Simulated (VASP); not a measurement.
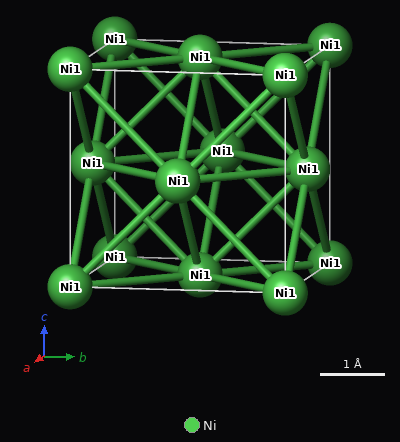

The structure as given in the input (ball-and-stick view of the cell 4 times as large as that of the calculation, set on its symmetry axes, seen slightly off an axis; atoms are numbered from 1 in the order of the input). Near neighbours in the crystal (not all of them lie inside the picture): Ni has 12 Ni at 2.46 Å.

# Two runs on Ni

System: Ni (Fm-3m, 1 atom in the cell).
Method of run A: Kohn-Sham DFT of a periodic cell, vdW-DF, VASP PAW PBE potentials, recommended, spin-polarised (VASP 6.6.1).

The structure derives from a Materials Project entry. 

**INCAR, run A**
```
SYSTEM = Ni
AGGAC = 0.0
ALGO = Fast
EDIFF = 1E-7
EDIFFG = -0.005
ENCUT = 600
GGA = RE
IBRION = 2
ISIF = 3
ISMEAR = -1
ISPIN = 2
LASPH = .TRUE.
LCHARG = .FALSE.
LMAXMIX = 4
LORBIT = 11
LREAL = .FALSE.
LUSE_VDW = .TRUE.
LWAVE = .FALSE.
MAGMOM = 1
NELM = 150
NSW = 60
PREC = Accurate
SIGMA = 0.05
```

**KPOINTS, run A**
```
k-points
0
G
  13 13 13
  0 0 0
```

**POSCAR, run A**
```
Ni
1.0
    0.0000000000      1.7375729330      1.7375729330
    1.7375729330      0.0000000000      1.7375729330
    1.7375729330      1.7375729330      0.0000000000
Ni
1
Direct
    0.0000000000      0.0000000000      0.0000000000
```

Command:
```bash
cat potpaw_PBE.64/Ni/POTCAR > POTCAR
mpirun -np 1 vasp_std > vasp.out
```

Hardware: 1 thread of Intel Xeon @ 2.50GHz (Skylake/Cascade Lake), 128 GiB of memory available, shared host.

**OSZICAR and lines of OUTCAR (run A)**
```
N       E                     dE             d eps       ncg     rms          rms(c)
DAV:   1     0.327159721188E+02    0.32716E+02   -0.52372E+03  3402   0.144E+03
DAV:   2    -0.179800494270E+01   -0.34514E+02   -0.32670E+02  3430   0.180E+02
DAV:   3    -0.262438802846E+01   -0.82638E+00   -0.82295E+00  3818   0.342E+01
DAV:   4    -0.263183629688E+01   -0.74483E-02   -0.74467E-02  3676   0.292E+00
DAV:   5    -0.263201474091E+01   -0.17844E-03   -0.17844E-03  3704   0.431E-01    0.910E+00
RMM:   6    -0.211552300955E+01    0.51649E+00   -0.26703E+00  3362   0.263E+01    0.543E+00
RMM:   7    -0.191684416638E+01    0.19868E+00   -0.41762E-01  3360   0.108E+01    0.225E+00
[...]
RMM:   4    -0.193940527328E+01    0.11550E-04   -0.36751E-06  3390   0.213E-02    0.153E-02
RMM:   5    -0.193940410256E+01    0.11707E-05   -0.14391E-06  3412   0.178E-02    0.443E-03
RMM:   6    -0.193940371173E+01    0.39083E-06   -0.54197E-07  3345   0.114E-02    0.201E-03
RMM:   7    -0.193940350621E+01    0.20552E-06   -0.93807E-08  2363   0.361E-03    0.446E-04
RMM:   8    -0.193940350743E+01   -0.12176E-08   -0.32592E-08  2237   0.243E-03
   4 F= -.19394035E+01 E0= -.19325809E+01  d E =-.433772E-01  mag=     0.6185
       N       E                     dE             d eps       ncg     rms          rms(c)
DAV:   1    -0.193940387924E+01   -0.37302E-06   -0.12836E-06  4096   0.178E-02    0.265E-03
RMM:   2    -0.193940377965E+01    0.99584E-07   -0.32248E-07  2637   0.885E-03
   5 F= -.19394038E+01 E0= -.19325810E+01  d E =-.272224E-06  mag=     0.6185
[... from OUTCAR:]
  free energy    TOTEN  =        -1.93940378 eV
  energy without entropy =       -1.92575822  energy(sigma->0) =       -1.93258100
 E-fermi :   8.8096     XC(G=0): -12.8383     alpha+bet :-15.7454
  free  energy   TOTEN  =        -1.9394037797 eV
  energy  without entropy=       -1.9257582210  energy(sigma->0) =       -1.93258100
```

The input of run B differs as follows (lines with − go, lines with + come):
```diff
+NELM = 100
+ALGO = Normal
+GGA = OR
-ALGO = Fast
-EDIFFG = -0.005
-GGA = RE
-NELM = 150
+EDIFFG = -0.01
-k-points
+Automatic mesh
```

What does this change do to the results?

The total energies belong to different methods, so their difference says nothing on which is more stable or more accurate. The volume per atom goes from 11.38 to 10.99 Å³. The SCF takes 32 iterations over all geometry steps against 51. On the same kind of shared host run B took about 0.62 times as long.

**OSZICAR and lines of OUTCAR (run B)**
```
N       E                     dE             d eps       ncg     rms          rms(c)
DAV:   1     0.319617244554E+02    0.31962E+02   -0.52332E+03  3410   0.144E+03
DAV:   2    -0.246747417567E+01   -0.34429E+02   -0.32554E+02  3428   0.179E+02
DAV:   3    -0.327904243890E+01   -0.81157E+00   -0.80826E+00  3818   0.339E+01
DAV:   4    -0.328635594444E+01   -0.73135E-02   -0.73119E-02  3666   0.289E+00
DAV:   5    -0.328653261141E+01   -0.17667E-03   -0.17667E-03  3690   0.429E-01    0.963E+00
DAV:   6    -0.269438118658E+01    0.59215E+00   -0.12631E+01  3708   0.549E+01    0.533E+00
DAV:   7    -0.244142214775E+01    0.25296E+00   -0.20870E+00  3700   0.211E+01    0.202E+00
[...]
DAV:   1    -0.281680052926E+01   -0.39255E+00   -0.55893E+00  3640   0.367E+01    0.519E+00
DAV:   2    -0.257152807700E+01    0.24527E+00   -0.55996E+00  3676   0.346E+01    0.299E+00
DAV:   3    -0.244570154636E+01    0.12583E+00   -0.93713E-01  3632   0.141E+01    0.816E-01
DAV:   4    -0.243848171165E+01    0.72198E-02   -0.53775E-03  3856   0.575E-01    0.429E-01
DAV:   5    -0.243692965701E+01    0.15521E-02   -0.23517E-03  4442   0.337E-01    0.127E-01
DAV:   6    -0.243696572363E+01   -0.36067E-04   -0.12297E-04  3872   0.121E-01    0.561E-02
DAV:   7    -0.243696381756E+01    0.19061E-05   -0.86813E-06  4188   0.419E-02    0.208E-02
DAV:   8    -0.243696133312E+01    0.24844E-05   -0.82809E-07  3580   0.103E-02    0.230E-03
DAV:   9    -0.243696128099E+01    0.52131E-07   -0.44888E-08  1800   0.197E-03
   3 F= -.24369613E+01 E0= -.24302761E+01  d E =-.142319E-01  mag=     0.6184
[... from OUTCAR:]
  free energy    TOTEN  =        -2.43696128 eV
  energy without entropy =       -2.42359099  energy(sigma->0) =       -2.43027614
 E-fermi :   9.1811     XC(G=0): -13.1633     alpha+bet :-16.3039
  free  energy   TOTEN  =        -2.4369612810 eV
  energy  without entropy=       -2.4235909940  energy(sigma->0) =       -2.43027614
```

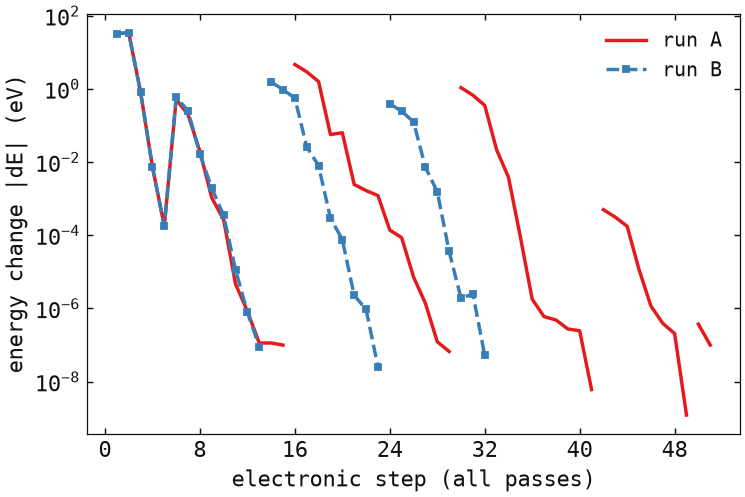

Convergence of the two runs: energy change |dE| against the electronic step. A break in a curve parts two SCF passes. Run A takes 51 steps in all, and run B takes 32.

**The two runs side by side**

| quantity | run A | run B |
| --- | --- | --- |
| outcome | converged | converged |
| free energy per atom (eV) | −1.9394 | −2.4370 |
| energy per atom, smearing taken to zero (eV) | −1.9326 | −2.4303 |
| gap on the mesh (eV) | 0.00 | 0.00 |
| net moment of the cell (μB) | 0.62 | 0.62 |
| pressure (GPa) | −0.06 | −0.03 |
| volume per atom (Å³) | 11.38 | 10.99 |
| largest force (eV/Å) | 0.000 | 0.000 |
| SCF iterations | 51 | 32 |
| irreducible k-points | 84 | 84 |

For run A: The volume changed by more than 5 % on the plane waves of the start, so the result carries a basis error; a second relaxation from the end is advised.

Of two timed runs behind this, the shorter took 82 s of wall time and the longer 2.2 min, on one MPI rank of Intel Xeon Platinum 8259CL (Skylake/Cascade Lake). Of these: vdW-DF cell relaxation, 2.2 min. The machines were shared with other jobs.
